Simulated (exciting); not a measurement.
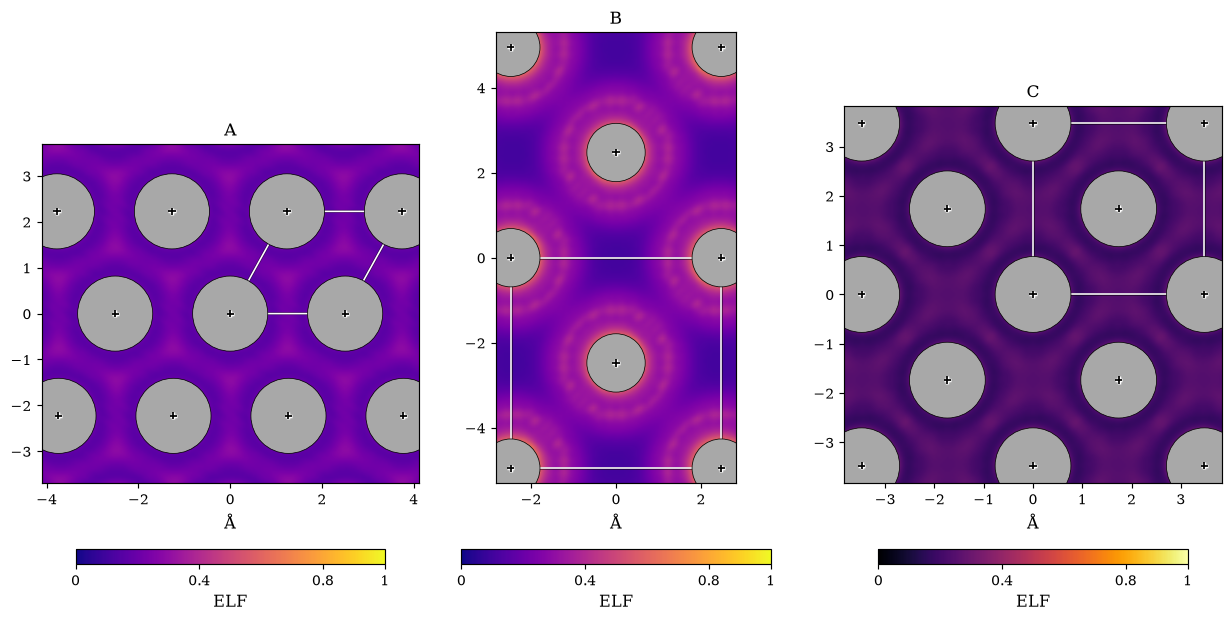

The electron localisation function of 3 systems, each on a plane through atoms (crosses mark nuclei in the plane; grey discs cover the cores).

These are results of exciting, Kohn-Sham DFT of a periodic cell, PBE, all-electron LAPW+lo, shipped species files, not measurements.

System 1: Pb, the (010) plane of the conventional cell. Space group Fm-3m.

System 2: Ni, the (010) plane of the conventional cell. Space group Fm-3m; a cell that goes back to a database of computed crystals (as listed there, or changed since), not necessarily the ambient phase; spin-polarised.

```xyz
4
Lattice="3.4751 0.0000 0.0000 0.0000 3.4751 0.0000 0.0000 0.0000 3.4751" Properties=species:S:1:pos:R:3 pbc="T T T"
Ni    0.0000    0.0000    0.0000
Ni    1.7376    1.7376    0.0000
Ni    1.7376    0.0000    1.7376
Ni    0.0000    1.7376    1.7376
```

System 3: Cu, the (001) plane of the conventional cell. Space group P-1.

### Which map belongs to which system?

Panel A is system 3, Cu: the plane holds Cu. Cu–Cu (2.51 Å): the ELF is about 0.20 at the midpoint; no localised pair shows between them. Panel B is system 1, Pb: the plane holds Pb. Pb–Pb (3.50 Å): the ELF is about 0.25 at the midpoint: no localised pair shows between them. Panel C is system 2, Ni: the plane holds Ni. Ni–Ni (2.46 Å): the ELF is about 0.30 at the midpoint; no shared electron pair shows on this line.

Run times: 3 timed runs behind this (PBE single point) needed 35 s to 5.4 min of wall time each, on one thread of various AMD EPYC and Arm Neoverse processors. Launch command: `OMP_NUM_THREADS=1 exciting_smp`. The hosts were shared with other jobs, which can slow a run.
